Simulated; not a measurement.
```yaml
crystal:
  lattice:
    - [2.51980, 0.00000, 0.00000]
    - [-1.25990, 2.18221, 0.00000]
    - [0.00000, 0.00000, 33.41170]
  atoms:
    - { symbol: Cu, position: [0.33333, 0.66667, 0.25440] }
    - { symbol: Cu, position: [0.00000, 0.00000, 0.31602] }
    - { symbol: Cu, position: [0.66667, 0.33333, 0.37764] }
    - { symbol: Cu, position: [0.00000, 0.00000, 0.43926] }
    - { symbol: Cu, position: [0.33333, 0.66667, 0.50088] }
    - { symbol: Cu, position: [0.00000, 0.00000, 0.56240] }
    - { symbol: Cu, position: [0.66667, 0.33333, 0.62381] }
    - { symbol: Cu, position: [0.00000, 0.00000, 0.68655] }
    - { symbol: B, position: [0.00000, 0.00000, 0.74656] }
```

Computed without spin polarisation.

Theory: DFT PBEsol, scalar-relativistic, plane waves, PAW.

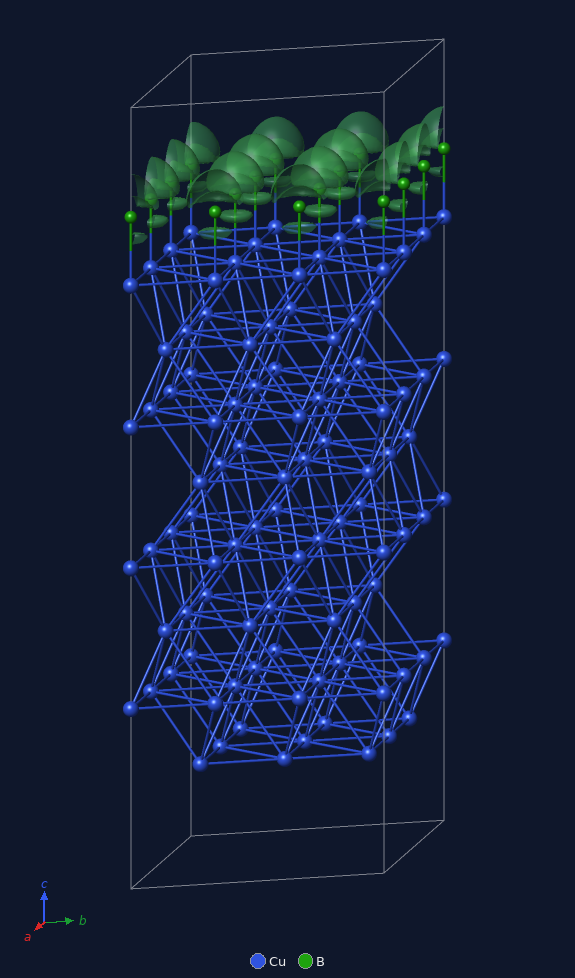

Cu8B (slab). Isosurface of the electron localisation function at 0.75 (green), seen slightly off an axis. Core shells and regions of very low density are left out. Sticks mark near contacts.

In a PAW calculation such maps are meaningful between the atoms, not at the nuclei.

Identify the bonds, lone pairs and shells in this picture.

At this value the surface marks out one lobe of the valence shell of B pointing towards Cu (polar bonds) and one lobe on B, pointing away from the bonds (lone pairs), counted in one cell of 9 atoms. Counts are for one cell; the picture repeats the cell along the surface. Profiles from the grid: Cu–B (2.01 Å): the ELF peaks at about 0.85 in the valence shell of B, 0.7 Å from its nucleus, and is about 0.45 at the midpoint. Cu–Cu (2.52 Å): the ELF is about 0.20 at the midpoint: no localised pair shows between them.

Cost: the PBEsol relaxation behind this (9 atoms in its input) took 3.4 min of wall time on 2 threads of Intel Xeon at 2.5 GHz (Skylake/Cascade Lake), with a peak memory of 0.66 GiB. Command: `dft run input.yaml --threads 2 --pin off --max-ram 5120MiB --backend cpu --events-out ev --progress --plain --runs-dir out`. The host was shared, so the time is rough. The program was a development build.
